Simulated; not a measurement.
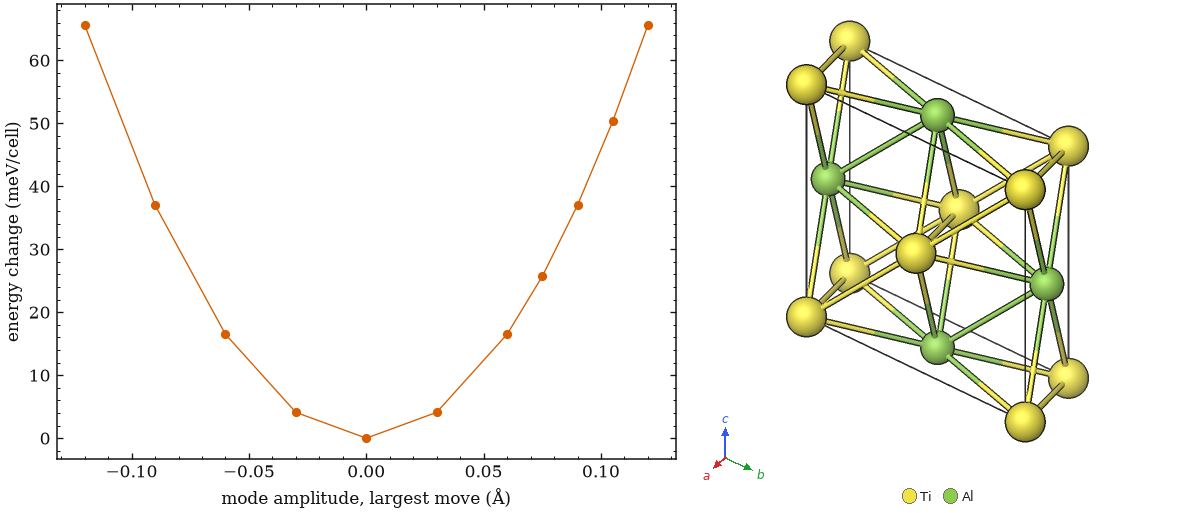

The plot gives the computed energy change against mode amplitude for TiAl, space group P4/mmm (No. 123). The cell is drawn beside the plot.

Structure:
```yaml
crystal:
  lattice:
    - [-2.82209, 0.00000, 0.00000]
    - [0.00000, 2.82209, 4.07677]
    - [0.00000, 2.82209, -4.07677]
  atoms:
    - { symbol: Ti, position: [0.00000, 0.50000, 0.50000] }
    - { symbol: Ti, position: [0.00000, 0.00000, 0.00000] }
    - { symbol: Al, position: [0.50000, 0.50000, 0.00000] }
    - { symbol: Al, position: [0.50000, 0.00000, 0.50000] }
```

Displacement pattern for amplitude 1 (x, y, z for each atom, in the order of the cell):
```csv
atom,x,y,z
Ti1,-1.00,0.00,0.00
Ti2,1.00,0.00,0.00
Al3,0.00,0.00,0.00
Al4,0.00,0.00,0.00
```

Method: a normal mode of the cell frozen into a crystal at growing amplitude, by plane-wave density functional theory with PAW datasets, free energies less that of the undisturbed cell, pressure positive in compression; scalar-relativistic. Level: PBE, no spin polarisation.

- wave cutoff: 420 eV
- k mesh: 22×14×14
- occupations: Gaussian
- smearing width: 0.15 eV
- k shift: (0, 0, 0) (mesh steps)
- start: relaxed

The points at mode amplitude −0.09, −0.03, 0.06 and 0.12 follow from computed ones by symmetry.

From this curve and the settings, what does the calculation give for the force along the mode and pressure at the same points?

The force along the mode falls from 1.09 eV/Å at mode amplitude −0.120 Å to −1.09 eV/Å at 0.120 Å, and changes sign near 0.000 Å. The pressure goes from 0.287 GPa at mode amplitude −0.120 Å to 0.287 GPa at 0.120 Å, not monotonically, with a low of 0.031 GPa at 0.000 Å.

```csv
"mode amplitude, largest move (Å)",force along the mode (eV/Å),pressure (GPa)
-0.120,1.09,0.287
-0.090,0.82,0.176
-0.060,0.55,0.096
-0.030,0.27,0.047
0.000,0.00,0.031
0.030,-0.27,0.047
0.060,-0.55,0.096
0.075,-0.68,0.132
0.090,-0.82,0.176
0.105,-0.95,0.228
0.120,-1.09,0.287
```

Timing: 7 of the runs behind this (PBE single point; inputs of 4 atoms) needed 54 to 70 s of wall time each (median 69 s), on 2 threads of Intel Xeon at 2.5 GHz (Skylake/Cascade Lake). Launch command: `dft run input.yaml --threads 2 --pin off --max-ram 5120MiB --backend cpu --events-out ev --progress --plain --runs-dir out`. The hosts were shared with other jobs. The program was a development build.
